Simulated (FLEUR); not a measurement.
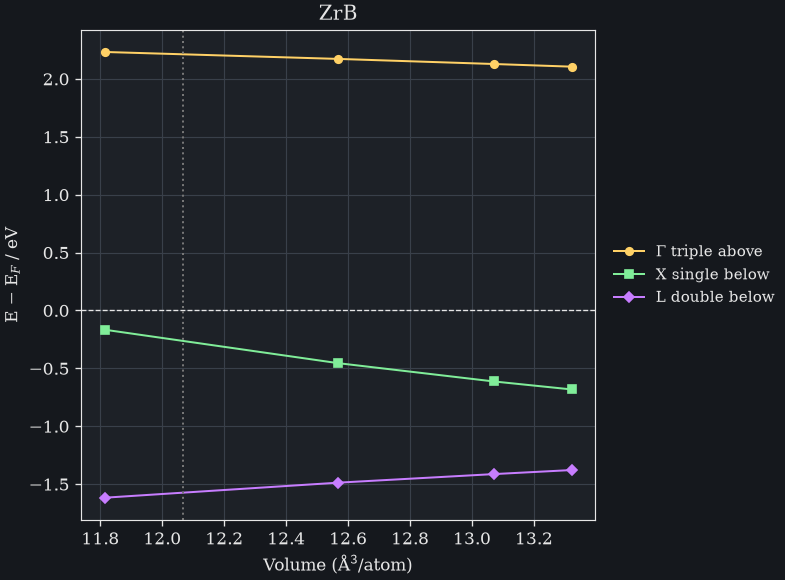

Levels at named k points against volume, from the Fermi level of each run. Each is named by its point, its degeneracy (spin aside) and its side of the Fermi level at the middle volume, where it is the nearest level on that side. One run is left out (dotted line).

System: rocksalt ZrB, space group Fm-3m, 2 atoms in the primitive cell. The cell is scaled at fixed shape and fractional positions; at the middle volume, cubic a = 4.650 Å. Level of theory: SCAN, all-electron, no spin polarisation, no spin-orbit coupling, 10×10×10 k mesh, Fermi-Dirac smearing of 0.05 eV; code FLEUR MaX-R8.1 (later development tree).

```csv
volume,Γ triple above (eV),X single below (eV),L double below (eV)
11.81 Å³/atom,2.23,−0.17,−1.62
12.57 Å³/atom,2.17,−0.46,−1.49
13.07 Å³/atom,2.13,−0.61,−1.41
13.32 Å³/atom,2.11,−0.68,−1.38
```

### Estimate the levels at 12.07 Å³/atom.

Fits against the logarithm of the volume give +2.21 eV for Γ triple above, −0.27 eV for X single below and −1.57 eV for L double below. The run gives +2.21, −0.27 and −1.57 eV; the largest miss is under 0.01 eV.

### Does any of these levels cross the Fermi level?

No: each stays on its side over the whole range; the nearest approach is 0.17 eV.

The meta-GGA is that of a development version, with a GGA for the radial functions and cores and without core tails. The Fermi level is that of this mesh and smearing.

Time and hardware: 5 timed runs behind this (SCAN equation of state; inputs of 2 atoms) needed 40 to 50 s of wall time each (median 47 s), on one thread of Arm Neoverse V1. Launch command: `inpgen -f crystal.txt -profile fastHighL; fleur_MPI`. The hosts were shared with other jobs.
